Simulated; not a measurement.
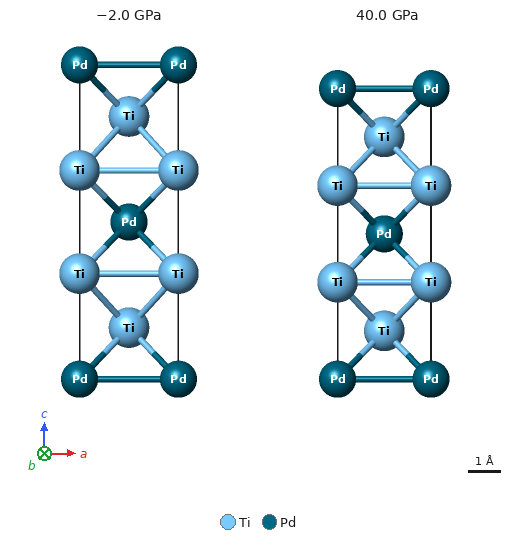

A crystal of Ti₂Pd (set up in I4/mmm), relaxed (cell and atoms) at several target pressures. The picture shows the first and the last member. The picture is a ball-and-stick view of the conventional cell (2 times the calculation's cell), seen along the b axis. Lengths and directions refer to the drawn axes.

Computed with an electronic-structure code: DFT PBEsol, scalar-relativistic, plane waves, PAW. Set-up: plane-wave cutoff 420 eV; k-point mesh 20 × 20 × 20; occupations gaussian; smearing width 0.1 eV; no spin polarisation; cell and atoms relaxed; force threshold 0.008 eV/Å.

| pressure (GPa) | volume (Å³/atom) | a (Å) | c (Å) |
| --- | --- | --- | --- |
| −2.0 | 15.757 | 3.098 | 9.847 |
| 0.0 | 15.549 | 3.086 | 9.793 |
| 2.0 | 15.355 | 3.075 | 9.741 |
| 5.0 | 15.086 | 3.060 | 9.669 |
| 10.0 | ? | ? | ? |
| 20.0 | 14.018 | 2.994 | 9.382 |
| 40.0 | 13.014 | 2.928 | 9.105 |

Question: Estimate the missing row from the others, and compare with the calculation.

Answer: Murnaghan's form V = V₀(1 + B′P/B₀)^(−1/B′), with V₀ = 15.549 Å³ from the row at zero pressure, fits the other rows with B₀ = 157 GPa and B′ = 3.85 (largest miss 0.006 Å³). At 10.0 GPa it gives 15.549 × (1 + 3.85 × 10.0/157)^(−1/3.85) = 14.688 Å³ per atom. The calculation gives 14.686 Å³/atom (a = 3.036 Å, c = 9.562 Å). The estimate is 0.002 Å³/atom too high. From the first member to the last: Ti–Ti 3.232 → 3.027 Å, Ti–Ti 2.768 → 2.572 Å, Ti–Ti 3.098 → 2.928 Å.

The whole series:

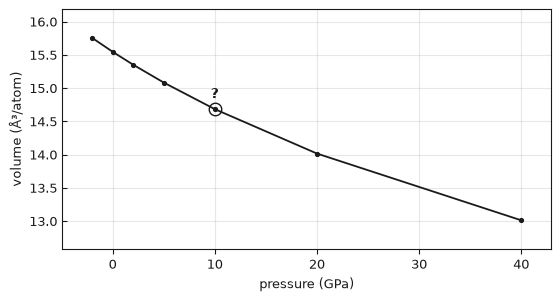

Time and hardware: 7 of the runs behind this (inputs of 3 atoms) needed 65 to 77 s of wall time each (median 71 s), on one thread (processor not recorded). Among them: PBEsol cell relaxation, 72 s. Launch command: `dft run input.yaml --threads 1 --pin off --max-ram 1331MiB --backend cpu --events-out ev --progress --plain --runs-dir out`. The program was a development build.
